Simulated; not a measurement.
Al3Pd2

Space group P-3m1; the calculation finds a residual pressure of about 3 GPa at this fixed cell. The cell comes from a database of computed structures, not from a measurement.

The calculation's input:

```
crystal:
  lattice:
    - [4.2121535368, 0.0, 0.0]
    - [-2.1060767684, 3.6478319675, 0.0]
    - [0.0, 0.0, 5.17238445]
  atoms:
    - { symbol: Al, position: [0.0, 0.0, 0.0] }
    - { symbol: Al, position: [0.33333333, 0.66666667, 0.64492892] }
    - { symbol: Al, position: [0.66666667, 0.33333333, 0.35507108] }
    - { symbol: Pd, position: [0.33333333, 0.66666667, 0.1568725] }
    - { symbol: Pd, position: [0.66666667, 0.33333333, 0.8431275] }
basis:
  ecutwfc: 500
  fft_grid_basis: typed
kpoints:
  mp_grid: { grid: [9, 9, 8] }
hamiltonian:
  xc: pbe
  pseudopotentials: { kind: paw }
scf:
  occupations: { method: gaussian, width: 0.05 }
output:
  forces: true
  stress: true
  eigenvalues: true
  bader: true
  write_density: true
  volumetric_format: npy
  elf: true
```

Launched as:

```sh
dft run input.yaml --threads 2 --pin off --max-ram 4096MiB --backend cpu --events-out ev --progress --plain --runs-dir out
```

The picture shows the conventional cell (a = 4.21 Å, b = 4.21 Å, c = 5.17 Å, α = 90.00°, β = 90.00°, γ = 120.00°).

The calculation used DFT PBE, scalar-relativistic, plane waves, PAW.

### Predict the deformation density (crystal less neutral atoms): where will charge gather?

Al–Pd (2.52 Å): Δρ is +0.08 e/Å³ at the midpoint, where it peaks: bond charge of a polar bond.
- Al–Al (2.86 Å): Δρ is +0.04 e/Å³ at the midpoint.
- Pd–Pd (2.92 Å): Δρ is +0.04 e/Å³ at the midpoint.
- Over the whole cell, outside the masked cores, the largest gain, 0.08 e/Å³, lies 1.1 Å from an aluminium nucleus and 1.4 Å from a palladium one, and the largest loss lies at the edge of the masked core of Pd.
- The rearranged charge, half the integral of |Δρ|, is about 0.31 e an atom.
- Bader charges: Al +1.60 to +1.71 and Pd −2.46 e. Among metals such charges hang on how the charge between the atoms is shared out.

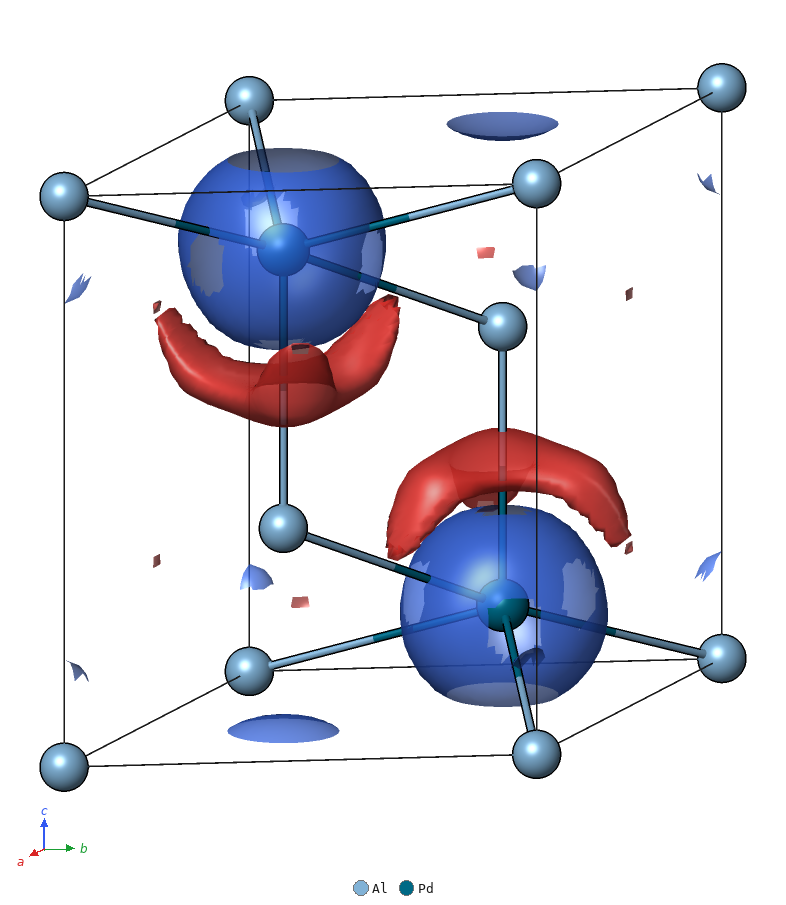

Computed deformation density: red surfaces at +0.06 and blue ones at −0.06 e/Å³, in the conventional cell seen slightly off an axis (the regions close to the nuclei are left out).

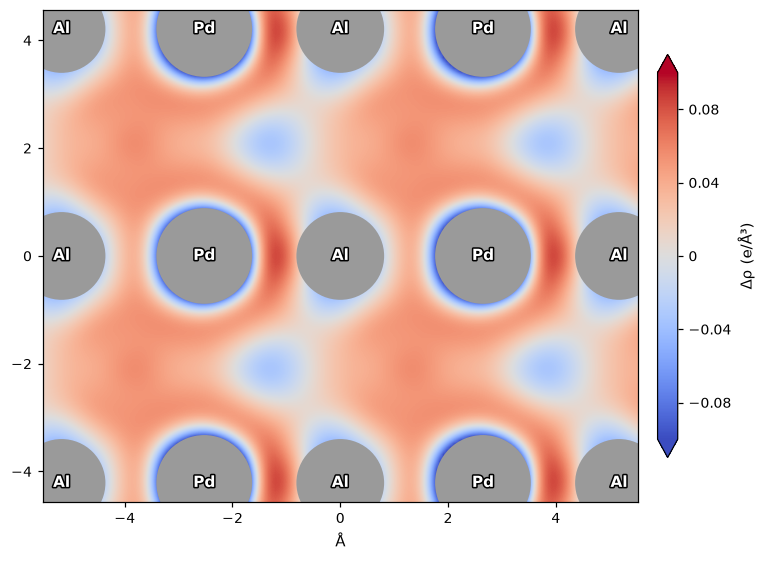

Computed deformation density: a map on the (11̄0) plane of the conventional cell, with grey discs over the atomic cores.

Cores are masked to 0.8 Å (Al) and 0.9 Å (Pd).

Core electrons are frozen (PAW), so the fields are smoothed inside the atomic spheres.

Time and hardware: the run behind this (5 atoms in its input) needed 60 s on 2 threads of Arm Neoverse N1, with a peak memory of 0.46 GiB. The host was shared, so the time is rough. The program was a development build.
